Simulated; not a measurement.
# What a change does: single-point calculation on Ti3Al5

System: Ti3Al5 (Pm, 8 atoms in the cell).
Method of run 1: DFT PBEsol, scalar-relativistic, plane waves, PAW, no spin polarisation.

The structure derives from a Materials Project entry. Text and figures count atoms from 1; the logs count them from 0 in places.

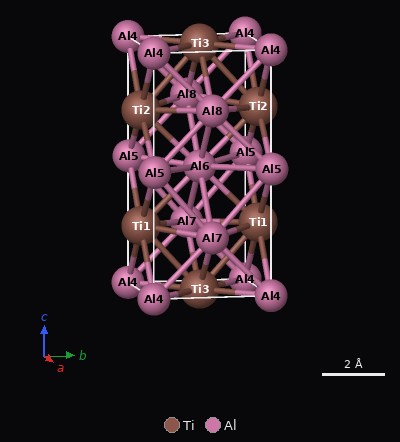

**Figure 1.** The structure (ball-and-stick view of the cell of the calculation, set on other vectors, seen slightly off an axis; atoms are numbered from 1 in the order of the input). An atom can appear more than once, as a periodic image. Near neighbours in the periodic cell (some may lie outside the picture): Ti has 10 Al at 2.56 to 2.96 Å and 2 Ti at 2.88 Å; Ti has 8 Al at 2.79 Å and 4 Ti at 2.88 Å; Al has 4 Al at 2.75 Å and 8 Ti at 2.79 to 2.92 Å; Al has 8 Al at 2.69 to 2.95 Å and 4 Ti at 2.56 to 2.96 Å; Al has 6 Al at 2.75 to 2.95 Å and 6 Ti at 2.79 Å.

**The input, run 1**
```yaml
crystal:
  lattice:
    - [3.8854354518, 0.0, 0.0]
    - [0.0, 4.0017892621, 0.0]
    - [0.0, 0.0, 8.052437224]
  atoms:
    - { symbol: Ti, position: [0.0, 0.5, 0.2646132917] }
    - { symbol: Ti, position: [0.0, 0.5, 0.7353867083] }
    - { symbol: Ti, position: [0.5, 0.5, 0.0] }
    - { symbol: Al, position: [0.0, 0.0, 0.0] }
    - { symbol: Al, position: [0.0, 0.0362827421, 0.5170809505] }
    - { symbol: Al, position: [0.5, 0.5, 0.5] }
    - { symbol: Al, position: [0.5, 0.0, 0.2417027397] }
    - { symbol: Al, position: [0.5, 0.0, 0.7582972603] }
basis:
  ecutwfc: 420
kpoints:
  mp_grid: { grid: [10, 10, 6] }
hamiltonian:
  xc: pbesol
scf:
  occupations: { method: gaussian, width: 0.15 }
output:
  forces: true
  stress: true
  eigenvalues: true
```

Launched with:
```bash
dft run input.yaml --threads 2 --pin off --max-ram 5120MiB --backend cpu --events-out ev --progress --plain --runs-dir out
```

Hardware: 2 threads of Arm Neoverse V2, 24 GiB of memory available, shared host.

**Output, shortened to warnings, some set-up lines, iterations and results (run 1)**
```
Basis set: ecut = 420 eV, 2447 PW (Γ), exchange–correlation on 54×54×108 points (8 copies of the dense FFT grid, shifted against one another)
Symmetry: 2 space group operations
k-points: 192 of 600 (time reversal used)
Initial density: superposition of atomic densities (neutral atoms: chi_scale 0, normalization atom), corrected by the library's trained network
[...]
SCF iter   1: F=—  HF=-10047.637187 eV  |F-HF|=—  |Δ(HF+E_count)|=         —  Δρ=7.25e-3  dr2=1.76e-1  ethr=1.77e-3  ⟨swp⟩=6.4  Hψ=29752  notcnv=0
SCF iter   2: F=—  HF=-10047.625144 eV  |F-HF|=—  |Δ(HF+E_count)|=   1.20e-2  Δρ=3.39e-3  dr2=4.73e-2  ethr=3.45e-4  ⟨swp⟩=1.0  Hψ=8064  notcnv=0  defer=2
SCF iter   3: F=—  HF=-10047.620751 eV  |F-HF|=—  |Δ(HF+E_count)|=   4.39e-3  Δρ=5.01e-4  dr2=8.23e-4  ethr=9.27e-5  ⟨swp⟩=2.0  Hψ=6616  notcnv=0  defer=2
SCF iter   4: F=—  HF=-10047.620611 eV  |F-HF|=—  |Δ(HF+E_count)|=   1.39e-4  Δρ=9.43e-5  dr2=3.15e-5  ethr=1.61e-6  ⟨swp⟩=2.0  Hψ=8363  notcnv=0  defer=2
SCF iter   5: F=—  HF=-10047.620398 eV  |F-HF|=—  |Δ(HF+E_count)|=   2.13e-4  Δρ=2.72e-5  dr2=1.43e-6  ethr=6.18e-8  ⟨swp⟩=2.2  Hψ=8626  notcnv=0  defer=20
SCF iter   6: F=—  HF=-10047.620398 eV  |F-HF|=—  |Δ(HF+E_count)|=   1.99e-7  Δρ=9.84e-6  dr2=1.36e-7  ethr=1.96e-10  ⟨swp⟩=9.0  Hψ=28223  notcnv=0
SCF iter   7: F=-10047.620398 eV  HF=-10047.620398 eV  |F-HF|=7.36e-9  |Δ(HF+E_count)|=   3.42e-8  Δρ=2.68e-6  dr2=9.79e-9  ethr=1.96e-10  ⟨swp⟩=4.5  Hψ=20636  notcnv=0
SCF 1 converged in 7 iterations: F = -10047.620398 eV  dr2 = 9.79e-9
SCF converged after 7 iterations
Free energy (F): -10047.620398 eV
Harris-Foulkes:  -10047.620398 eV  (|F-HF|=7.36e-9)
Internal energy: -10047.565362 eV  (E = F + TS)
E sigma→0 (E₀):  -10047.592880 eV
Entropy (-TS):   -0.055036 eV (-6.879 meV/atom)
Fermi energy:    10.642895 eV
--- Per-component energies (eV) ---
  E_band       = -472.765676
  E_kinetic    = 940.148931
  E_local      = -3510.151284  (includes V_loc(G=0)·N_el)
  E_nonlocal   = 83.301119
  E_hartree    = 1531.006311
  E_xc         = -490.889522
  E_vxc        = -515.187964  (∫ρ·V_xc dr)
  E_paw        = -5343.873271  (= ΣΔE_a)
  E_vpaw       = -532.883240  (= ΣTr[D̂ρ^β])
  E_aug_tail   = 0.000330  (compensation charges beyond the density's cutoff)
  E_ewald      = -3257.621825
  E_core_change = 0.513848  (= ΣΔE_core)
  E_smearing   = -0.055036  (= −TS)
  E_closure    = 0.000000  (closes the sum)
  Σ components = -10047.620398   (vs F -10047.620398, Δ=0.00e0)
--- Forces (eV/Å), atoms counted from 1 ---
  atom   1  Ti     0.00000000     0.25702605     0.18162339
  atom   2  Ti     0.00000000     0.53194246     0.45700844
  atom   3  Ti     0.00000000    -0.04383783     0.10577652
  atom   4  Al     0.00000000     0.03419826     0.06465856
  atom   5  Al     0.00000000    -1.32511639    -1.17676941
  atom   6  Al     0.00000000     0.46959537     0.02776672
  atom   7  Al     0.00000000     0.04153953     0.14471602
  atom   8  Al     0.00000000     0.03465652     0.19522514
  max |Σ_I F_I| component: 5.37e-6 eV/Å
--- Stress (GPa, compression-positive) ---
        0.348868       0.000000       0.000000
        0.000000       0.574076       0.418364
        0.000000       0.418364       0.629691
  P = ⅓ Tr σ = 0.5175 GPa (5.175 kbar)
```

The input of run 2 differs as follows (lines with − go, lines with + come):
```diff
-  mp_grid: { grid: [10, 10, 6] }
+  mp_grid: { grid: [12, 12, 8] }
```

What does this change do to the results?

The free energy of run 2 is 0.05 meV per atom lower, which measures how much it depends on this numerical setting. The number of SCF iterations is the same. The irreducible k-points go from 192 to 350. On the same kind of shared host run 2 took about 1.9 times as long.

**Output, shortened to warnings, some set-up lines, iterations and results (run 2)**
```
Basis set: ecut = 420 eV, 2447 PW (Γ), exchange–correlation on 54×54×108 points (8 copies of the dense FFT grid, shifted against one another)
Symmetry: 2 space group operations
k-points: 350 of 1152 (time reversal used)
Initial density: superposition of atomic densities (neutral atoms: chi_scale 0, normalization atom), corrected by the library's trained network
[...]
SCF iter   1: F=—  HF=-10047.637611 eV  |F-HF|=—  |Δ(HF+E_count)|=         —  Δρ=7.24e-3  dr2=1.76e-1  ethr=1.77e-3  ⟨swp⟩=6.4  Hψ=54202  notcnv=0
SCF iter   2: F=—  HF=-10047.625581 eV  |F-HF|=—  |Δ(HF+E_count)|=   1.20e-2  Δρ=3.40e-3  dr2=4.77e-2  ethr=3.45e-4  ⟨swp⟩=1.0  Hψ=14700  notcnv=0  defer=3
SCF iter   3: F=—  HF=-10047.621156 eV  |F-HF|=—  |Δ(HF+E_count)|=   4.42e-3  Δρ=4.99e-4  dr2=8.13e-4  ethr=9.35e-5  ⟨swp⟩=1.9  Hψ=12071  notcnv=0  defer=3
SCF iter   4: F=—  HF=-10047.621018 eV  |F-HF|=—  |Δ(HF+E_count)|=   1.39e-4  Δρ=9.62e-5  dr2=3.24e-5  ethr=1.59e-6  ⟨swp⟩=2.0  Hψ=15272  notcnv=0  defer=3
SCF iter   5: F=—  HF=-10047.620805 eV  |F-HF|=—  |Δ(HF+E_count)|=   2.13e-4  Δρ=2.73e-5  dr2=1.42e-6  ethr=6.36e-8  ⟨swp⟩=2.2  Hψ=15759  notcnv=0  defer=29
SCF iter   6: F=—  HF=-10047.620804 eV  |F-HF|=—  |Δ(HF+E_count)|=   1.99e-7  Δρ=9.72e-6  dr2=1.31e-7  ethr=1.96e-10  ⟨swp⟩=9.1  Hψ=51395  notcnv=0
SCF iter   7: F=-10047.620804 eV  HF=-10047.620804 eV  |F-HF|=7.64e-9  |Δ(HF+E_count)|=   3.29e-8  Δρ=2.71e-6  dr2=1.00e-8  ethr=1.96e-10  ⟨swp⟩=4.5  Hψ=37551  notcnv=0
SCF 1 converged in 7 iterations: F = -10047.620804 eV  dr2 = 1.00e-8
SCF converged after 7 iterations
Free energy (F): -10047.620804 eV
Harris-Foulkes:  -10047.620804 eV  (|F-HF|=7.64e-9)
Internal energy: -10047.566253 eV  (E = F + TS)
E sigma→0 (E₀):  -10047.593529 eV
Entropy (-TS):   -0.054551 eV (-6.819 meV/atom)
Fermi energy:    10.643682 eV
--- Per-component energies (eV) ---
  E_band       = -472.764595
  E_kinetic    = 940.150094
  E_local      = -3510.153632  (includes V_loc(G=0)·N_el)
  E_nonlocal   = 83.299204
  E_hartree    = 1531.008555
  E_xc         = -490.889666
  E_vxc        = -515.188272  (∫ρ·V_xc dr)
  E_paw        = -5343.873162  (= ΣΔE_a)
  E_vpaw       = -532.883184  (= ΣTr[D̂ρ^β])
  E_aug_tail   = 0.000330  (compensation charges beyond the density's cutoff)
  E_ewald      = -3257.621825
  E_core_change = 0.513848  (= ΣΔE_core)
  E_smearing   = -0.054551  (= −TS)
  E_closure    = 0.000000  (closes the sum)
  Σ components = -10047.620804   (vs F -10047.620804, Δ=0.00e0)
--- Forces (eV/Å), atoms counted from 1 ---
  atom   1  Ti     0.00000000     0.25746721     0.18158632
  atom   2  Ti     0.00000000     0.53262547     0.45762455
  atom   3  Ti     0.00000000    -0.04443359     0.10473449
  atom   4  Al     0.00000000     0.03419489     0.06665285
  atom   5  Al     0.00000000    -1.32595834    -1.17804219
  atom   6  Al     0.00000000     0.46993446     0.02697545
  atom   7  Al     0.00000000     0.04158449     0.14489413
  atom   8  Al     0.00000000     0.03458984     0.19558007
  max |Σ_I F_I| component: 5.66e-6 eV/Å
--- Stress (GPa, compression-positive) ---
        0.328375       0.000000       0.000000
        0.000000       0.554823       0.417756
        0.000000       0.417756       0.661727
  P = ⅓ Tr σ = 0.5150 GPa (5.150 kbar)
```

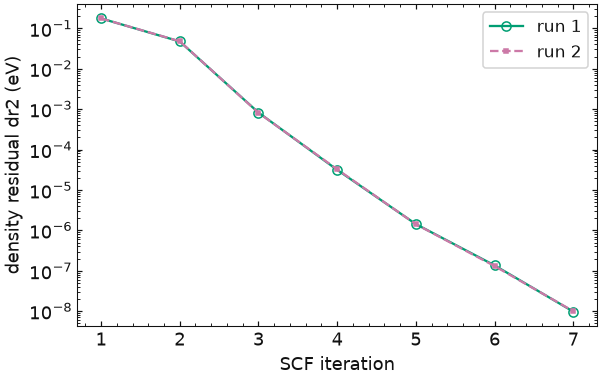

**Figure 2.** Convergence of the two runs: density residual dr2 against the SCF iteration. Run 1 takes 7 iterations in all, and run 2 takes 7.

**The two runs side by side**

```csv
quantity,run 1,run 2
outcome,converged,converged
free energy per atom (eV),−1255.9525,−1255.9526
"energy per atom, smearing taken to zero (eV)",−1255.9491,−1255.9492
gap on the mesh (eV),0.00,0.00
pressure (GPa),0.52,0.51
largest force (eV/Å),1.772,1.774
SCF iterations,7,7
irreducible k-points,192,350
plane waves at Γ,2447,2447
wall time (shared host),37 s,69 s
```
